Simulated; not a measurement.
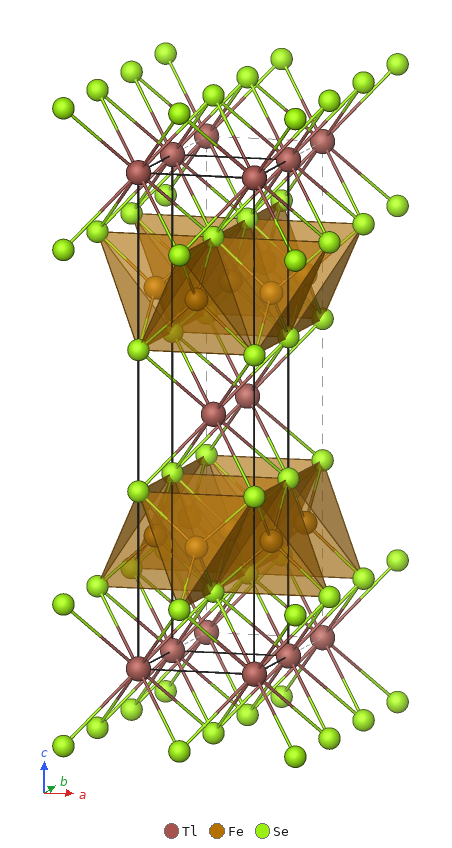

This polyhedral model is shown slightly off an axis. The structure is repeated 1×2×1 times; solid lines mark one conventional unit cell. Some atoms of the next cells are drawn as well.

Explain the picture.

The structure is one of TlFe$_{2}$Se$_{2}$. The lattice is body-centred tetragonal and the space group I4/mmm (No. 139). It has 10 atoms to the cell (2 Tl, 4 Fe, 4 Se). By contacts within bonding range, the coordination numbers are Tl 8, Fe 4 and Se 8. Some metal-metal contacts may not be counted.

The structure was taken from a structure listed in the Materials Project. Earlier steps of the study may have refined or changed the cell and positions. The program was used for an electronic-structure calculation on it.

Run time: the PBE single point behind this (5 atoms in its input) took 34 s (wall time) on one thread of Arm Neoverse V1, with a peak memory of 0.54 GiB. The host was shared, so the time is rough. The program was a development build.
